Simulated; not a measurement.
System: LaOs₂.

```xyz
24
Lattice="7.8403 0.0000 0.0000 0.0000 7.8403 0.0000 0.0000 0.0000 7.8403" Properties=species:S:1:pos:R:3 pbc="T T T"
La    3.9202    0.0000    0.0000
La    0.0000    3.9202    0.0000
La    0.0000    0.0000    3.9202
La    3.9202    3.9202    3.9202
La    5.8803    1.9601    1.9601
La    1.9601    5.8803    1.9601
La    1.9601    1.9601    5.8803
La    5.8803    5.8803    5.8803
Os    0.9800    0.9800    0.9800
Os    4.9002    4.9002    0.9800
Os    4.9002    0.9800    4.9002
Os    0.9800    4.9002    4.9002
Os    0.9800    2.9401    2.9401
Os    4.9002    6.8603    2.9401
Os    4.9002    2.9401    6.8603
Os    0.9800    6.8603    6.8603
Os    2.9401    2.9401    0.9800
Os    6.8603    6.8603    0.9800
Os    6.8603    2.9401    4.9002
Os    2.9401    6.8603    4.9002
Os    2.9401    0.9800    2.9401
Os    6.8603    4.9002    2.9401
Os    6.8603    0.9800    6.8603
Os    2.9401    4.9002    6.8603
```

Space group Fd-3m; computed pressure about −8 GPa in this cell; computed without spin polarisation.

Theory: DFT, PAW plane waves, r2SCAN.

> Predict the electron localisation function between the atoms.

Os–Os (2.77 Å): the ELF is about 0.35 at the midpoint.
La–Os (3.25 Å): the ELF is about 0.20 at the midpoint: no shared electron pair shows on this line.
La–La (3.39 Å): the ELF is about 0 at the midpoint (no localised pair shows between them).

> How much charge does the calculation move between the atoms?

Electrons move from La towards Os. Bader charges: La +1.44 and Os −0.72 e.

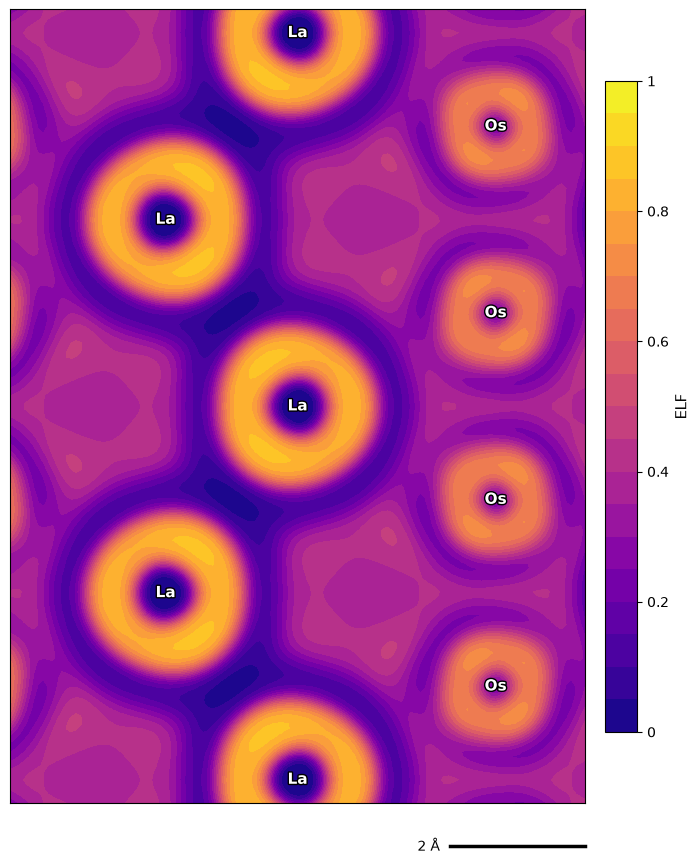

Computed electron localisation function on the (101) plane of the conventional cell. 

Run time: the run behind this (6 atoms in its input) took 54 s on one thread (processor not recorded). The program was a development build.
